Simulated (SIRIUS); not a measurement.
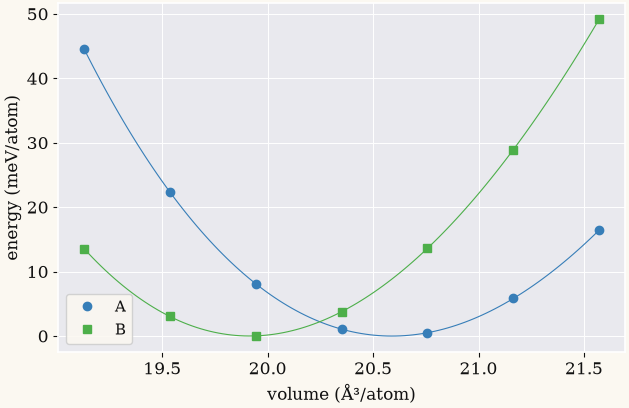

The figure compares two calculations of the energy against volume, each curve from its own zero. The first is for TaS₂, space group R3m (No. 160).

The cell holds 3 atoms.

Computed with SIRIUS 7.12.0: all-electron LAPW DFT, no spin polarisation; energies at scaled volumes of the given cell, shape and fractions fixed, counted from the fit's minimum, third-order Birch-Murnaghan fit. Level: PBEsol.

| setting | value |
| --- | --- |
| k mesh | 9×9×9 |
| occupations | Fermi–Dirac |
| smearing width | 0.05 eV |
| potentials | all electron FP LAPW |
| program settings | basis apw+lo standard, gk cutoff 3.82 1/bohr, pw cutoff 20 1/bohr |

In the second, the level changes from PBEsol to PBE.

Q: Which of A and B is the second calculation, and what did the change do?

A: A. The equilibrium volume rises from 19.91 to 20.59 Å³/atom (+3.4 %) and the bulk modulus falls from 131 to 122 GPa (−6.9 %).

For both, limits of the calculation: the atomic fractions, and in a volume scan the shape, are frozen while scaling, which makes layered, chain and framework solids too stiff.

V0 and the bulk modulus come from third-order Birch–Murnaghan fits.

Wall-clock times with 3 atoms in the input: PBEsol equation of state, 40 min on one thread of Arm Neoverse V2; PBE equation of state, 56 min on one thread of Arm Neoverse V1. Each time covers all that its run computed. The hosts were shared with other jobs.
